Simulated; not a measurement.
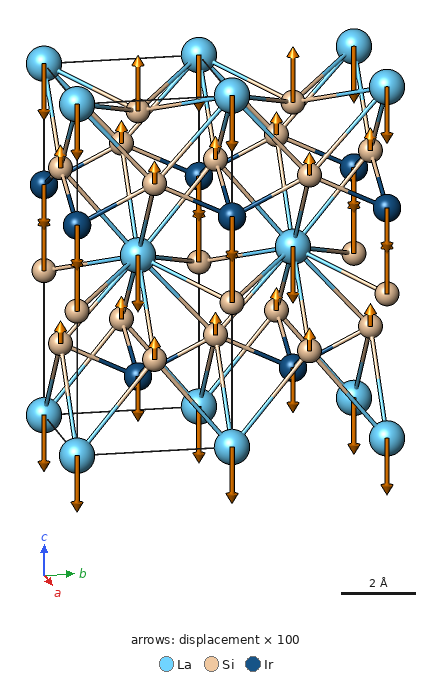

A relaxation of a crystal of LaSi3Ir (built on the LaSi3Ir-type type) (coarse preliminary run). The starting structure is drawn; orange arrows show the displacements (the part carried along by the change of the cell is left out), magnified 100 times.

The picture is a ball-and-stick view of the conventional cell (2 times the calculation's cell), repeated 1 × 2 × 1 with one cell outlined, seen slightly off an axis. Lengths and directions refer to the drawn axes.

The calculation used DFT PBE, scalar-relativistic, plane waves, PAW.

The input:
```yaml
crystal:
  lattice:
    - [-2.1461063645, 2.1461063645, 4.9313290236]
    - [2.1461063645, -2.1461063645, 4.9313290236]
    - [2.1461063645, 2.1461063645, -4.9313290236]
  atoms:
    - { symbol: La, position: [0.0, 0.0, 0.0] }
    - { symbol: Si, position: [0.7615, 0.2615, 0.5] }
    - { symbol: Si, position: [0.2615, 0.7615, 0.5] }
    - { symbol: Si, position: [0.4112, 0.4112, 0.0] }
    - { symbol: Ir, position: [0.6553, 0.6553, 0.0] }
basis:
  ecutwfc: 420
  ecutrho_ratio: 4
kpoints:
  mp_grid: { grid: [6, 6, 6] }
hamiltonian:
  xc: pbe
scf:
  occupations: { method: gaussian, width: 0.05 }
output:
  forces: true
  stress: true
  eigenvalues: true
relax:
  f_tol: 0.03
  max_steps: 60
  cell: { stress_tol: 0.3 }
```

Run as
```bash
dft run input.yaml --threads 4 --pin off --max-ram 8192MiB --backend cpu --events-out ev --progress --plain --runs-dir out
```

Question: What did the optimiser do to the structure, and how much energy did it gain?

Answer: Over 2 accepted moves (3 points after the start) the energy falls by 1.3 meV per atom. The largest force component goes from 0.34 to 0.016 eV/Å. Pressure: 0.87 GPa at the start and −0.05 GPa at the end. At 1 point the geometry stayed and the basis and grid were re-selected for the new cell (energy shift of less than 0.05 meV per atom at most each time). The largest moves relative to the cell, 0.016 Å, are those of La1 and Si4. La1 goes along −c. By element the largest moves are La 0.016 Å, Si 0.016 Å, Ir 0.013 Å. The drawn cell changes as follows: a = b 4.292 → 4.294 Å (0.0 %), c 9.863 → 9.917 Å (+0.6 %); the volume changes by +0.6 %. Some distances before and after: La1–Si2 3.355 → 3.384 Å, La1–Ir5 3.400 → 3.415 Å, Si4–Ir5 2.407 → 2.392 Å, Si2–Ir5 2.388 → 2.400 Å. The space group stays I4mm (No. 107). Cost: 10 s on 4 threads of Arm Neoverse V1 (shared host), peak memory 0.45 GiB.
